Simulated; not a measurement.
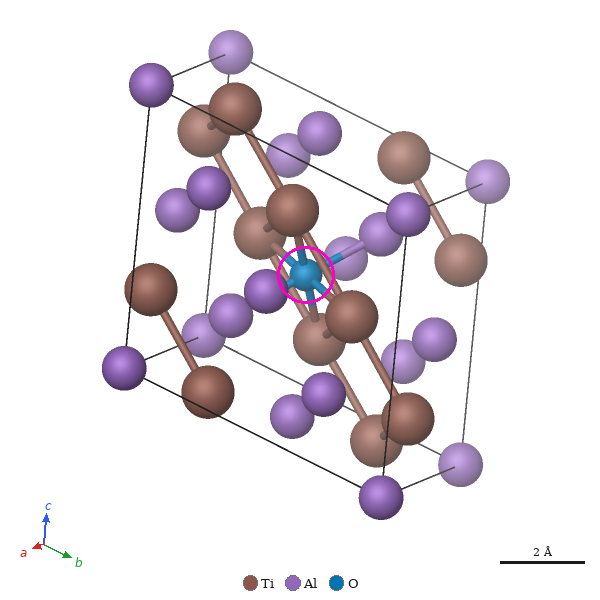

A ball-and-stick rendering, viewed slightly off an axis. Atoms at the boundary of the supercell (the box) are drawn once for each face, edge or corner they touch. The host is TiAl, in a cell of 16 sites, and the cell is neutral. A ring marks the defect's site.

What defect is present?

Answer. An interstitial oxygen atom. It is bonded to four Ti and two Al in an octahedral arrangement (about 2.1 Å to Ti, 2.2 Å to Al). Some metal-metal contacts may not be counted.

The atoms were relaxed in the host's cell with DFT PBE, scalar-relativistic, plane waves, PAW.

Cost: the PBE relaxation behind this took 41 s of wall time on 4 threads of Intel Xeon 6975P-C (Granite Rapids). Shared machine; development build.
